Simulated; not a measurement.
System: NiTe28W13 (cell with a defect).

```cif
data_structure
_symmetry_space_group_name_H-M 'P 1'
_symmetry_Int_Tables_number 1
_cell_length_a 9.2599
_cell_length_b 9.2599
_cell_length_c 13.7428
_cell_angle_alpha 90.000
_cell_angle_beta 90.000
_cell_angle_gamma 120.000
_cell_volume 1020.51
loop_
_atom_site_label
_atom_site_type_symbol
_atom_site_fract_x
_atom_site_fract_y
_atom_site_fract_z
_atom_site_occupancy
Te1 Te 0.61905 0.52381 0.11493 1
Te2 Te 0.33320 0.66576 0.11728 1
Te3 Te 0.04685 0.80966 0.11728 1
Te4 Te 0.47710 0.09601 0.11728 1
Te5 Te 0.19175 0.23950 0.11762 1
Te6 Te 0.90336 0.38082 0.11762 1
Te7 Te 0.76204 0.95111 0.11762 1
Te8 Te 0.66696 0.33333 0.86487 1
Te9 Te 0.38066 0.47590 0.86487 1
Te10 Te 0.09138 0.61828 0.88980 1
Te11 Te 0.52457 0.90166 0.88980 1
Te12 Te 0.24119 0.05148 0.88980 1
Te13 Te 0.95238 0.19048 0.89289 1
Te14 Te 0.80953 0.76220 0.86487 1
Te15 Te 0.66696 0.33333 0.63513 1
Te16 Te 0.38066 0.47590 0.63513 1
Te17 Te 0.09138 0.61828 0.61020 1
Te18 Te 0.52457 0.90166 0.61020 1
Te19 Te 0.24119 0.05148 0.61020 1
Te20 Te 0.95238 0.19048 0.60711 1
Te21 Te 0.80953 0.76220 0.63513 1
Te22 Te 0.61905 0.52381 0.38507 1
Te23 Te 0.33320 0.66576 0.38272 1
Te24 Te 0.04685 0.80966 0.38272 1
Te25 Te 0.47710 0.09601 0.38272 1
Te26 Te 0.19175 0.23950 0.38238 1
Te27 Te 0.90336 0.38082 0.38238 1
Te28 Te 0.76204 0.95111 0.38238 1
Ni1 Ni 0.61905 0.52381 0.75000 1
W1 W 0.32220 0.68811 0.75000 1
W2 W 0.08019 0.82066 0.75000 1
W3 W 0.45475 0.06266 0.75000 1
W4 W 0.16167 0.20815 0.75000 1
W5 W 0.93470 0.38208 0.75000 1
W6 W 0.76077 0.98119 0.75000 1
W7 W 0.66551 0.33545 0.25000 1
W8 W 0.38422 0.47735 0.25000 1
W9 W 0.09516 0.61917 0.25000 1
W10 W 0.52369 0.90456 0.25000 1
W11 W 0.23829 0.04770 0.25000 1
W12 W 0.95238 0.19048 0.25000 1
W13 W 0.80741 0.75863 0.25000 1
```

The program warned that a starting moment wasn't kept; spin-polarised, but the moments vanished.

All numbers below come from DFT PBE+D3(BJ), scalar-relativistic, plane waves, PAW.

> Predict the valence pseudo-density and electron localisation function between the atoms.

Te–W (2.72 Å): ρ is about 0.46 e/Å³ halfway; the ELF is about 0.55 at the midpoint.

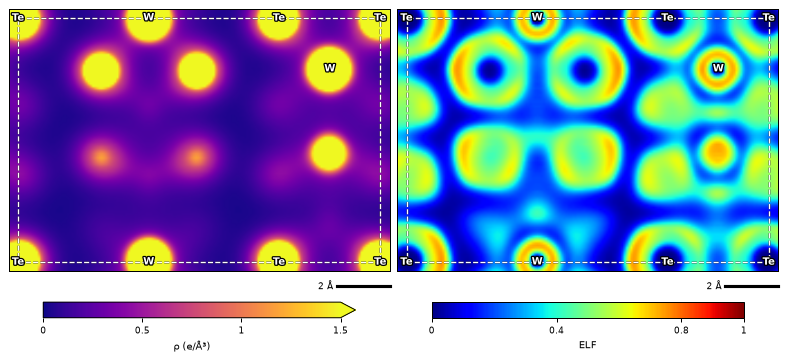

Computed valence pseudo-density and electron localisation function on the (11̄0) plane of the calculation cell, in this order. Atoms just off the plane (Te, 0.4 Å away and W, 0.6 Å away) can leave unmarked features too.

Core electrons are frozen (PAW), and the valence fields are smoothed inside the atomic spheres.

Run time: the PBE+D3(BJ) relaxation behind this (42 atoms in its input) took 14 min of wall time on 4 threads of Arm Neoverse V2, with a peak memory of 7.2 GiB. Launch command: `dft run input.yaml --threads 4 --pin off --max-ram 10240MiB --backend cpu --events-out ev --progress --plain --runs-dir out`. The host was shared with other jobs. The program was a development build.
